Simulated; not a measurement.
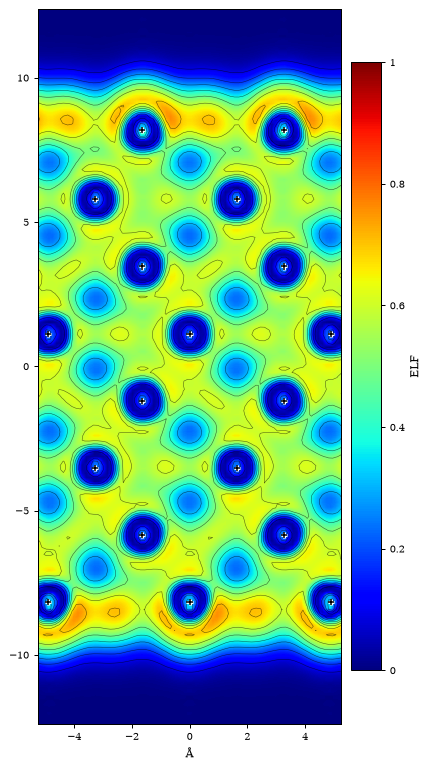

The ELF on a plane through atoms (crosses mark nuclei in the plane).

All numbers below come from DFT PBEsol, scalar-relativistic, plane waves, PAW.

Candidates:
A. Al (slab), a = 2.84 Å, b = 2.84 Å, c = 33.31 Å, α = 90.00°, β = 90.00°, γ = 120.00°. 
B. InP (slab), a = 3.86 Å, b = 5.46 Å, c = 24.65 Å, α = 90.00°, β = 90.00°, γ = 90.00°. Not relaxed (largest force component 0.6 eV/Å).

Which candidate gave the map?

Candidate A: Al on the (110) plane of the calculation cell, a cut from vacuum to vacuum, which holds Al. Al–Al (2.83 Å): the ELF peaks at about 0.65 between the atoms. Al–Al (2.89 Å): the ELF peaks at about 0.65 between the atoms.

Wall-clock times: PBEsol relaxation (8 atoms), 68 s; PBEsol single point (12 atoms), 3.6 min. They ran on one thread of Arm Neoverse N1. Each time covers all that its run computed. The hosts were shared, and the program was a development build.
